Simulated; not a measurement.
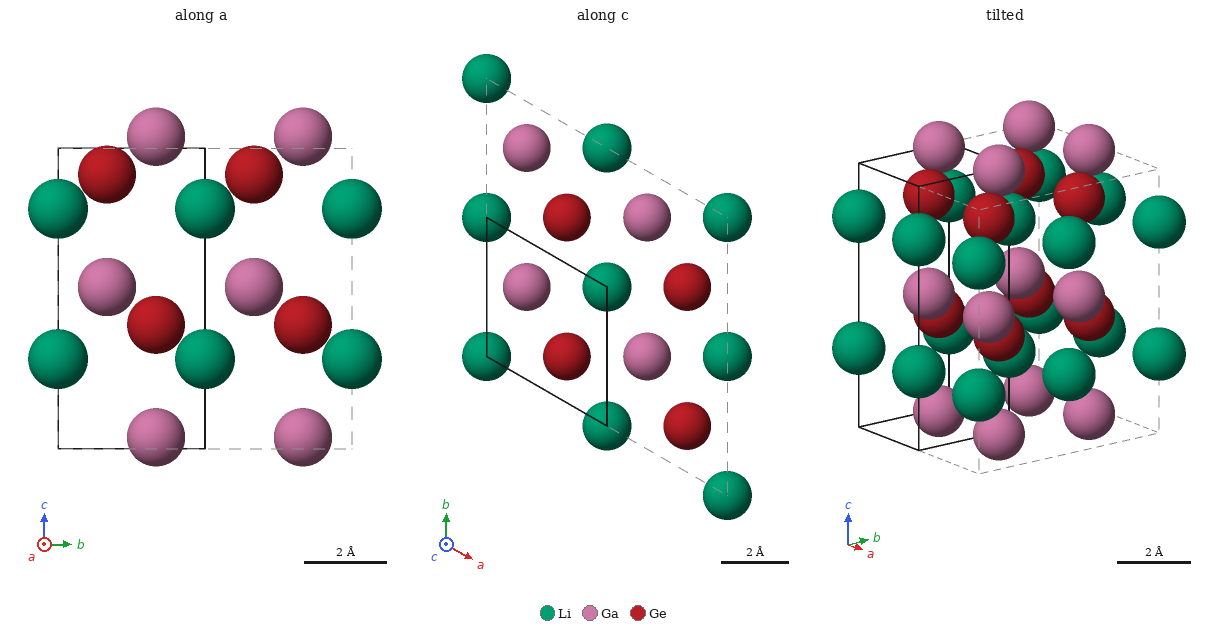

Spheres-only representation of a periodic structure, projected along the a axis, along the c axis and slightly off an axis. Solid lines give the conventional unit cell, repeated here 2×2×1 times. Cell: a = 4.161 Å, b = 4.161 Å, c = 7.371 Å, α = 90.00°, β = 90.00°, γ = 120.00°.

The solid is LiGaGe. Space group: P6_3mc (No. 186). Lattice: primitive hexagonal. It has 6 atoms to the cell (2 Li, 2 Ga, 2 Ge). Li sits among three Ge in a trigonal pyramidal arrangement at about 2.5 Å. The Ga atoms are each bonded to four Ge in a distorted tetrahedral arrangement at about 2.6 to 2.8 Å. About every Ge there are four Ga and three Li (about 2.6 to 2.8 Å to Ga, 2.5 Å to Li).

Starting structure: a structure as deposited in the Crystallography Open Database. The cell was then strained or its atoms displaced on purpose. The program was used for an electronic-structure calculation on it.

Timing: the PBE single point behind this (6 atoms in its input) took 44 s (wall time) on one thread (processor not recorded). The program was a development build.
